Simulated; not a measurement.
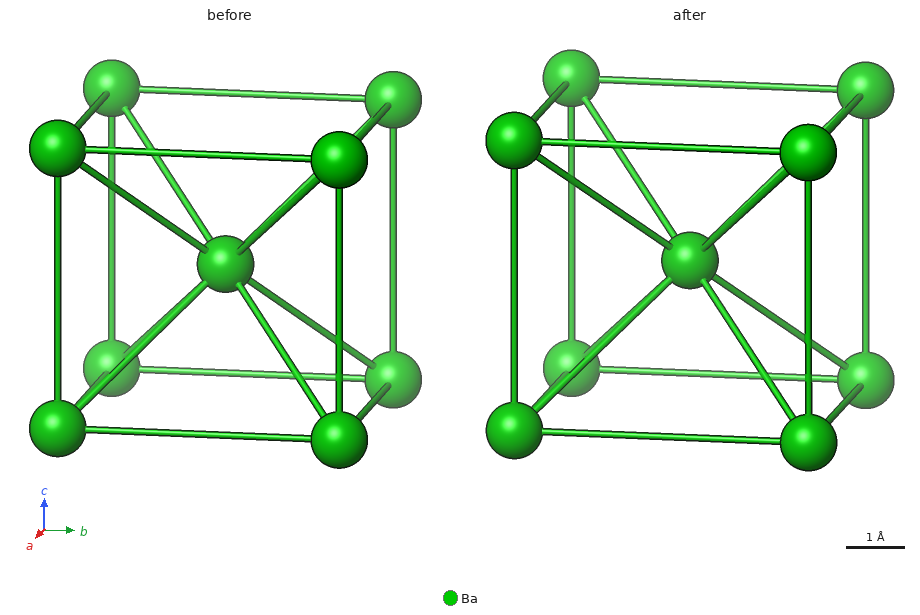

Left: a symmetric starting cell of Ba. Right: the same structure after one change, at the same scale. The picture is a ball-and-stick view of the conventional cell (2 times the calculation's cell), seen slightly off an axis. Lengths and directions refer to the drawn axes.

These are results of DFT PBEsol, scalar-relativistic, plane waves, PAW, not measurements. Set-up: plane-wave cutoff 420 eV; k-point mesh 10 × 10 × 10; occupations gaussian; smearing width 0.1 eV; no spin polarisation.

> What was changed?

The cell is strained by +4.6 % roughly along [1 −2 0], +3.5 % along [−1 0 3], +3.5 % along [3 2 1] (volume +12.1 %), the atoms keeping their fractional coordinates. No relaxation follows. The starting cell wasn't computed here and needn't be at equilibrium, so the pressure needn't be due to the change alone.

> What does the change do?

Near-neighbour distances before and after: Ba–Ba 5.000 → 5.178 to 5.219 Å, Ba–Ba 4.330 → 4.483 to 4.516 Å. The space group (tolerance 0.01 Å) goes from Im-3m (No. 229) to C2/m (No. 12). The pressure is −1.3 GPa (not all of it need come from the change, since the unchanged cell can be under pressure at this level too). The principal stresses (compression positive) are −1.4 GPa along [3 −3 1] and −1.3 GPa across it. All forces vanish by symmetry.

Time and hardware: the PBEsol single point behind this took 13 s on one thread of Intel Xeon 6975P-C (Granite Rapids), with a peak memory of 0.64 GiB. Launch command: `dft run input.yaml --threads 1 --pin off --max-ram 1331MiB --backend cpu --events-out ev --progress --plain --runs-dir out`. The host was shared, so the time is rough. The program was a development build.
